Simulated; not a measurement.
# Nb₄N₃: single-point calculation

The run: single-point calculation of Nb₄N₃ (I4/mmm, 7 atoms in the cell). Method and program: DFT PBE, scalar-relativistic, plane waves, PAW, spin-polarised.

The structure derives from a Materials Project entry. It belongs to a series of runs on one base structure; here: structure listed in a database for this formula (I4/mmm, No. 139). Figures and captions count atoms from 1; the log counts them from 0 in places.

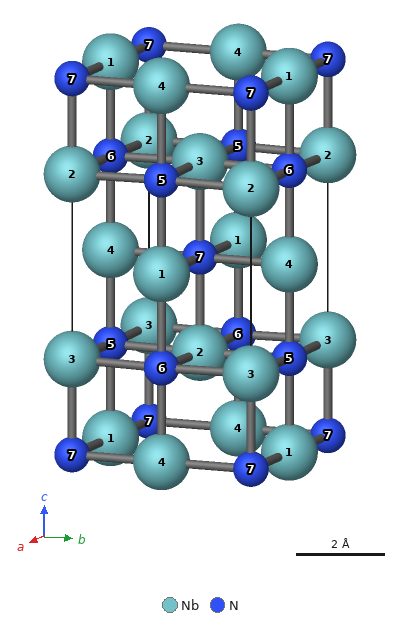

**Figure 1.** The structure as given in the input (ball-and-stick view of the cell 2 times as large as that of the calculation, set on its symmetry axes, seen slightly off an axis; atoms are numbered from 1 in the order of the input). Near neighbours in the crystal (not all of them lie inside the picture): Nb has 4 N at 2.18 to 2.21 Å; Nb has 5 N at 2.21 Å; N has 6 Nb at 2.18 to 2.21 Å.

Input file
```yaml
crystal:
  lattice:
    - [-2.214605, 2.214605, 4.355904]
    - [2.214605, -2.214605, 4.355904]
    - [2.214605, 2.214605, -4.355904]
  atoms:
    - { symbol: Nb, position: [0.0, 0.5, 0.5] }
    - { symbol: Nb, position: [0.746122, 0.746122, 0.0] }
    - { symbol: Nb, position: [0.253878, 0.253878, 0.0] }
    - { symbol: Nb, position: [0.5, 0.0, 0.5] }
    - { symbol: "N", position: [0.25, 0.75, 0.5] }
    - { symbol: "N", position: [0.75, 0.25, 0.5] }
    - { symbol: "N", position: [0.0, 0.0, 0.0] }
basis:
  ecutwfc: 420
kpoints:
  mp_grid: { grid: [6, 6, 6] }
hamiltonian:
  xc: pbe
scf:
  occupations: { method: gaussian, width: 0.1 }
  lower_state_search: "off"
output:
  forces: true
  stress: true
  eigenvalues: true
  populations: true
magnetization:
  spin_polarized: true
```

Run on 1 thread of Arm Neoverse V1, 24 GiB of memory available, shared host.

Launched with:
```bash
dft run input.yaml --threads 1 --pin off --max-ram 2560MiB --backend cpu --events-out ev --progress --plain --runs-dir out
```

The program's output
```
band count auto-derived: 47 (N_el = 67.0; filled up to band 34; 41 by the electrons, moments and atoms)
Engine: dft, aarch64-unknown-linux-gnu
Pseudopotentials: kind: paw
Pseudopotential: Nb, paw, valence charge 13, recommended cutoff 420 eV (normal), Nb.paw
Pseudopotential: N, paw, valence charge 5, recommended cutoff 420 eV (normal), N.paw
Functional definition: PBE
  parameter kappa = 0.804
  parameter beta = 0.06672455060314922
  exchange = pbe_x(kappa = kappa, mu = beta*pi^2/3)
  correlation = pbe_c(beta = beta)
Crystal: 7 atoms, lattice volume = 85.454 Å³
Basis set: ecut = 420 eV, 1671 PW (Γ), exchange–correlation on 72×72×72 points (8 copies of the dense FFT grid, shifted against one another)
Bands: 47, of which v1, the nominal top of the filled ones, is band 34 counted from 1 (33 counted from 0)
Symmetry: 16 space group operations
Space group: I4/mmm (ITA 139), of the structure as read, at distance tolerance 4.4e-5 Å
k-points: 30 of 216
Non-local potential: Nb, projectors of the file, l = 0: 3, l = 1: 2, l = 2: 2, l = 3: 1
Non-local potential: N, projectors of the file, l = 0: 2, l = 1: 2, l = 2: 1
PAW form: soft (Blöchl's): semilocal exchange-correlation on the pseudo side does not see the compensation charge
PAW one-centre angular grid: Nb, 590 points (default); XC on 64 Gauss nodes
PAW one-centre angular grid: N, 110 points (default); XC on 64 Gauss nodes
Initial density: superposition of atomic densities (chi_scale 0.1, normalization cell, long waves kept (reshape's long-wave potential 0.01 eV rms))
Initial wavefunctions: pseudopotential atomic-orbital guess
Functional: x = pbe(κ = 0.804, μ = 0.2195149727645171), c = pbe(β = 0.06672455060314922)
SCF iter   1: F=—  HF=-19370.903053 eV  |F-HF|=—  |Δ(HF+E_count)|=         —  Δρ=4.58e-2 (↑4.58e-2 ↓4.58e-2)  dr2=1.03e1  dr2_m=0.00e0  M=0.000 μB ∫|m|=0.000 μB  β_m=0.30  ethr=3.10e-3  ⟨swp⟩=5.5  Hψ=5440  notcnv=0  defer=3
preconditioner: auto → Resta (q_TF=auto, 2.620 Å⁻¹)  ε∞=7.0  [insulator: Δε(μ)=0.103 eV  Ē_g=9.713 eV  σ=0.100 eV  W_gap=0.53  n_scr=30 (ndim 8)  ℏωp=23.8 eV  f_vac=0.000  D(μ)=1.53/eV (n_scr^D=10)  ε∞_Penn≈7.0]
spin=Collinear: Resta preconditioning applied to the charge; magnetization (m = ρ↑ − ρ↓) channel mixes plain (no charge-response kernel on spin).
SCF iter   2: F=—  HF=-19368.987126 eV  |F-HF|=—  |Δ(HF+E_count)|=    1.92e0  Δρ=2.63e-2 (↑2.63e-2 ↓2.63e-2)  dr2=3.02e0  dr2_m=0.00e0  M=0.000 μB ∫|m|=0.000 μB  β_m=0.45  ethr=3.10e-3  ⟨swp⟩=2.1  Hψ=2307  notcnv=0  defer=182
preconditioner: auto → Kerker (q_TF=auto, 2.620 Å⁻¹)  [metal: Δε(μ)=0.045 eV  Ē_g=9.295 eV  σ=0.100 eV  W_gap=0.24  n_scr=30 (ndim 8)  ℏωp=23.8 eV  f_vac=0.000  D(μ)=1.94/eV (n_scr^D=14)]
spin=Collinear: Kerker preconditioning applied to the charge; magnetization (m = ρ↑ − ρ↓) channel mixes plain (no charge-response kernel on spin).
SCF iter   3: F=—  HF=-19363.194133 eV  |F-HF|=—  |Δ(HF+E_count)|=    5.79e0  Δρ=4.61e-2 (↑4.45e-2 ↓4.61e-2)  dr2=6.34e-1  dr2_m=1.49e0  M=5.759 μB ∫|m|=5.759 μB  ethr=3.10e-3  ⟨swp⟩=2.0  Hψ=1908  notcnv=0  defer=187
Mixer restart at iter 3: flushing history
SCF iter   4: F=—  HF=-19367.266878 eV  |F-HF|=—  |Δ(HF+E_count)|=         —  Δρ=3.91e-2 (↑3.91e-2 ↓3.29e-2)  dr2=4.19e-1  dr2_m=9.14e-1  M=1.215 μB ∫|m|=1.263 μB  β_m=0.45  ethr=9.47e-4  ⟨swp⟩=4.3  Hψ=6179  notcnv=0  defer=337
SCF iter   5: F=—  HF=-19367.749683 eV  |F-HF|=—  |Δ(HF+E_count)|=   4.83e-1  Δρ=2.52e-2 (↑2.52e-2 ↓2.12e-2)  dr2=2.15e-1  dr2_m=3.81e-1  M=0.806 μB ∫|m|=0.865 μB  β_m=0.72  ethr=6.26e-4  ⟨swp⟩=1.9  Hψ=3380  notcnv=0  defer=293
SCF iter   6: F=—  HF=-19368.124423 eV  |F-HF|=—  |Δ(HF+E_count)|=   3.75e-1  Δρ=3.99e-3 (↑3.23e-3 ↓3.99e-3)  dr2=5.63e-2  dr2_m=3.73e-3  M=0.089 μB ∫|m|=0.139 μB  β_m=0.68  ethr=3.21e-4  ⟨swp⟩=2.1  Hψ=4377  notcnv=0  defer=297
SCF iter   7: F=—  HF=-19368.120756 eV  |F-HF|=—  |Δ(HF+E_count)|=   3.67e-3  Δρ=1.48e-3 (↑1.47e-3 ↓1.48e-3)  dr2=5.79e-3  dr2_m=1.06e-3  M=0.022 μB ∫|m|=0.059 μB  β_m=0.84  ethr=8.40e-5  ⟨swp⟩=1.6  Hψ=3103  notcnv=0  defer=289
Mixer restart at iter 7: flushing history
SCF iter   8: F=—  HF=-19368.120554 eV  |F-HF|=—  |Δ(HF+E_count)|=         —  Δρ=4.67e-4 (↑4.67e-4 ↓4.67e-4)  dr2=1.17e-3  dr2_m=0.00e0  M=0.000 μB ∫|m|=0.000 μB  β_m=0.84  ethr=8.64e-6  ⟨swp⟩=4.2  Hψ=2901  notcnv=0  defer=87
SCF iter   9: F=—  HF=-19368.120363 eV  |F-HF|=—  |Δ(HF+E_count)|=   1.90e-4  Δρ=2.63e-4 (↑2.63e-4 ↓2.63e-4)  dr2=3.06e-4  dr2_m=0.00e0  M=0.000 μB ∫|m|=0.000 μB  β_m=0.75  ethr=1.74e-6  ⟨swp⟩=2.0  Hψ=2059  notcnv=0  defer=87
SCF iter  10: F=—  HF=-19368.120305 eV  |F-HF|=—  |Δ(HF+E_count)|=   5.87e-5  Δρ=8.85e-5 (↑8.85e-5 ↓8.85e-5)  dr2=6.08e-5  dr2_m=0.00e0  M=0.000 μB ∫|m|=0.000 μB  β_m=0.88  ethr=4.57e-7  ⟨swp⟩=2.0  Hψ=1727  notcnv=0  defer=87
SCF iter  11: F=—  HF=-19368.120195 eV  |F-HF|=—  |Δ(HF+E_count)|=   1.10e-4  Δρ=3.01e-5 (↑3.01e-5 ↓3.01e-5)  dr2=8.17e-6  dr2_m=0.00e0  M=0.000 μB ∫|m|=0.000 μB  β_m=0.74  ethr=9.08e-8  ⟨swp⟩=2.0  Hψ=1441  notcnv=0  defer=87
SCF iter  12: F=—  HF=-19368.120193 eV  |F-HF|=—  |Δ(HF+E_count)|=   1.61e-6  Δρ=5.31e-6 (↑5.31e-6 ↓5.31e-6)  dr2=1.04e-7  dr2_m=0.00e0  M=0.000 μB ∫|m|=0.000 μB  β_m=0.80  ethr=1.22e-8  ⟨swp⟩=2.0  Hψ=1530  notcnv=0  defer=87
SCF iter  13: F=-19368.120193 eV  HF=-19368.120193 eV  |F-HF|=1.94e-9  |Δ(HF+E_count)|=   1.77e-8  Δρ=1.52e-6 (↑1.52e-6 ↓1.52e-6)  dr2=7.37e-9  dr2_m=0.00e0  M=0.000 μB ∫|m|=0.000 μB  ethr=1.49e-10  ⟨swp⟩=9.8  Hψ=5528  notcnv=0
SCF 1 converged in 13 iterations: F = -19368.120193 eV  dr2 = 7.37e-9
  greatest PAW one-centre occupation: 0.998 electrons in one spin orbital (limit 2), on the Nb atom at site 2 (counted from 0), in its partial waves of l = 0
```

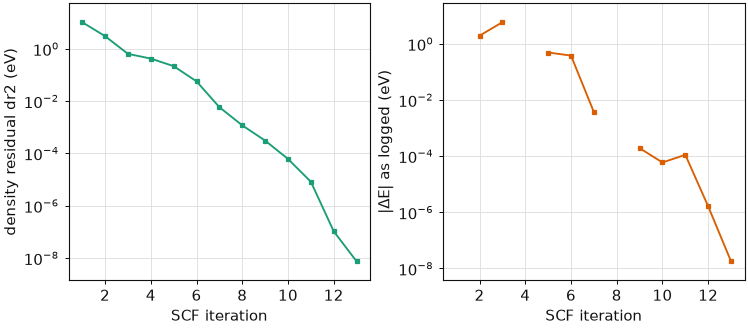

**Figure 2.** Convergence of the self-consistent field: density residual dr2 and size of the energy change against the SCF iteration. The residual falls at every step.

```
SCF converged after 13 iterations
Magnetization: 0.0000 μB (33.5000 up, 33.5000 down)
Absolute magnetization: 0.0000 μB (∫|ρ↑−ρ↓|)
Spin contamination: 0.0000 ħ² per cell (⟨S²⟩ above its minimum at these occupations)
Per-site moments (μB) at R_I (Å): [(0.0, 0.8984052), (0.0, 0.9123412614623999), (0.0, 0.9123412614623999), (0.0, 0.8984052), (0.0, 0.8984052), (0.0, 0.8984052), (0.0, 0.9123412614623999)]
Free energy (F): -19368.120193 eV
Harris-Foulkes:  -19368.120193 eV  (|F-HF|=1.94e-9)
Internal energy: -19368.107474 eV  (E = F + TS)
E sigma→0 (E₀):  -19368.113834 eV
Entropy (-TS):   -0.012719 eV (-1.817 meV/atom)
Fermi energy:    18.759997 eV
--- Per-component energies (eV) ---
  E_band       = -170.290072
  E_kinetic    = 1971.270004
  E_local      = -3079.454930  (includes V_loc(G=0)·N_el)
  E_nonlocal   = 609.166105
  E_hartree    = 948.322610
  E_xc         = -884.819747
  E_vxc        = -1084.523995  (∫ρ·V_xc dr)
  E_paw        = -12672.638633  (= ΣΔE_a)
  E_vpaw       = -483.392884  (= ΣTr[D̂ρ^β])
  E_aug_tail   = 0.000289  (compensation charges beyond the density's cutoff)
  E_ewald      = -6259.953171
  E_smearing   = -0.012719  (= −TS)
  E_closure    = -0.000000  (closes the sum)
  Σ components = -19368.120193   (vs F -19368.120193, Δ=0.00e0)
--- Forces (eV/Å), atoms counted from 1 ---
  atom   1  Nb     0.00000000     0.00000000     0.00000000
  atom   2  Nb     0.00000000    -0.00000000     0.01630434
  atom   3  Nb     0.00000000     0.00000000    -0.01630434
  atom   4  Nb     0.00000000     0.00000000     0.00000000
  atom   5  N      0.00000000    -0.00000000     0.00000000
  atom   6  N      0.00000000    -0.00000000     0.00000000
  atom   7  N     -0.00000000     0.00000000    -0.00000000
  max |Σ_I F_I| component: 6.94e-18 eV/Å
--- Stress (GPa, compression-positive) ---
       -5.042615       0.000000      -0.000000
        0.000000      -5.042615      -0.000000
       -0.000000      -0.000000      -5.131104
  P = ⅓ Tr σ = -5.0721 GPa (-50.721 kbar)
--- Band table (eV; the first three rows and the last of 60) ---
  k-point 0 ↑: bands = ["-37.1834", "-37.0871", "-36.6572", "-36.5957", "-13.5530", "-13.5530", "-13.4798", "-13.1994", "-13.1994", "-13.0879", "-12.9935", "-12.9935", "-12.9317", "-12.6372", "-12.3600", "-12.3600", "1.8076", "2.5878", "2.9563", "12.5446", "13.0757", "13.1815", "13.1815", "13.9607", "13.9607", "14.5075", "14.7648", "14.9210", "15.4343", "15.4343", "17.5208", "17.5208", "17.7442", "18.2841", "18.2841", "19.2482", "19.5403", "19.5947", "19.5947", "21.2388", "21.5840", "21.7749", "22.2225", "22.2225", "22.3334", "22.4380", "22.7724"]
  k-point 1 ↑: bands = ["-37.1697", "-37.0972", "-36.6513", "-36.6052", "-13.6550", "-13.4421", "-13.4131", "-13.3284", "-13.2551", "-13.1686", "-12.9073", "-12.8974", "-12.8646", "-12.6809", "-12.4486", "-12.3411", "2.1474", "2.8575", "3.2055", "12.0434", "12.2118", "12.9722", "13.1447", "13.2109", "13.5325", "13.7900", "14.3133", "14.5457", "15.2049", "16.0317", "17.4452", "17.7768", "17.9211", "18.1195", "18.8542", "19.5766", "19.6334", "20.2492", "20.7069", "21.0246", "21.4617", "21.6973", "21.8504", "22.4423", "22.9924", "23.0509", "23.3910"]
  k-point 2 ↑: bands = ["-37.1418", "-37.1172", "-36.6397", "-36.6239", "-13.8171", "-13.5653", "-13.4552", "-13.2594", "-13.1975", "-13.1095", "-12.9309", "-12.8047", "-12.7715", "-12.7460", "-12.5372", "-12.2839", "2.8922", "3.4353", "3.7516", "10.9509", "11.1761", "11.8438", "12.4059", "12.4431", "12.7159", "12.8272", "12.9776", "13.8160", "16.2875", "17.1086", "17.3737", "17.7800", "18.5175", "19.1094", "19.8261", "20.2775", "20.3497", "20.7347", "20.8299", "20.8981", "20.9852", "21.1296", "22.8188", "23.3186", "23.8533", "24.2413", "24.2923"]
  k-point 29 ↓: bands = ["-37.1690", "-37.0875", "-36.6722", "-36.5963", "-13.6444", "-13.6444", "-13.1840", "-13.1502", "-13.1502", "-13.0619", "-13.0252", "-12.9277", "-12.9277", "-12.8829", "-12.3766", "-12.3766", "2.2607", "2.5217", "2.6302", "11.9051", "13.0929", "13.6688", "13.6688", "14.5053", "14.5053", "14.8515", "14.8515", "14.8761", "15.1353", "15.1353", "15.2726", "15.4375", "16.2509", "19.5489", "19.5489", "19.7089", "20.5118", "21.0075", "21.0075", "21.1832", "21.2361", "21.6454", "21.7713", "22.3120", "22.3120", "22.4271", "22.6773"]
--- Löwdin populations: 7 sites ---
  site symbol       q [e]    m [muB]
     0     Nb     12.5507     0.0000
     1     Nb     12.3941     0.0000
     2     Nb     12.3941     0.0000
     3     Nb     12.5507     0.0000
     4      N      5.6149     0.0000
     5      N      5.6149     0.0000
     6      N      5.6083     0.0000
  spilling = 0.004065 (of n_electrons = 67.000000)
```

File populations.tsv
```
# site	symbol	l	j	q_up	q_dn
# orbitals = lowdin
# n_electrons = 67.000000
# spilling = 0.004065
0	Nb	0_4S	-	0.958183	0.958183
0	Nb	0_5S	-	0.278631	0.278631
0	Nb	1_4P	-	2.992056	2.992056
0	Nb	2_4D	-	2.046498	2.046498
1	Nb	0_4S	-	0.956298	0.956298
1	Nb	0_5S	-	0.252728	0.252728
1	Nb	1_4P	-	2.991425	2.991425
1	Nb	2_4D	-	1.996583	1.996583
2	Nb	0_4S	-	0.956298	0.956298
2	Nb	0_5S	-	0.252728	0.252728
2	Nb	1_4P	-	2.991425	2.991425
2	Nb	2_4D	-	1.996583	1.996583
3	Nb	0_4S	-	0.958183	0.958183
3	Nb	0_5S	-	0.278631	0.278631
3	Nb	1_4P	-	2.992056	2.992056
3	Nb	2_4D	-	2.046498	2.046498
4	N	0_2S	-	0.732380	0.732380
4	N	1_2P	-	2.075058	2.075058
5	N	0_2S	-	0.732380	0.732380
5	N	1_2P	-	2.075058	2.075058
6	N	0_2S	-	0.740795	0.740795
6	N	1_2P	-	2.063346	2.063346
```

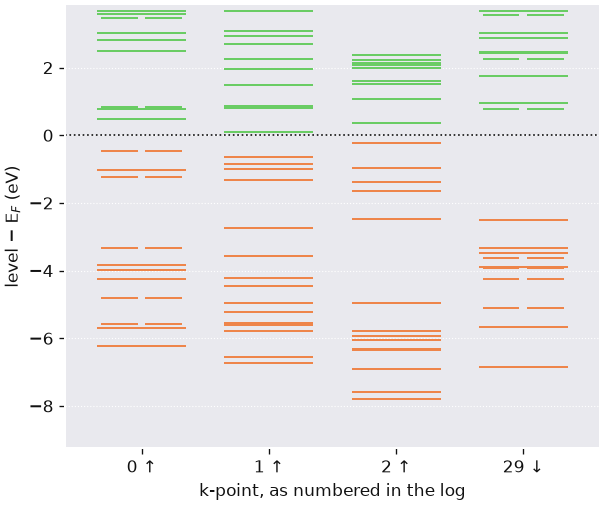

**Figure 3.** Kohn–Sham levels near the Fermi level (dotted) at the few k-points that the log prints; levels within 0.02 eV of each other stand side by side. The system is metallic on the full mesh.

Results in brief

- outcome: converged
- space group (tolerance 0.01 Å): I4/mmm (139)
- electrons treated: 67
- free energy: −19368.1202 eV
- Fermi energy: 18.760 eV
- gap on the k-point mesh: none (metallic)
- net moment of the cell: 0.00 μB
- integrated absolute moment: 0.00 μB
- pressure: −5.07 GPa
- largest force (length of the vector): 0.016 eV/Å
- wall time: 14 s
- peak memory: 0.45 GiB

Notes

Warnings of the run: spin is on but no starting moments are given. The cell is under a tension of 5.1 GPa at this level, so it is not at its equilibrium volume.
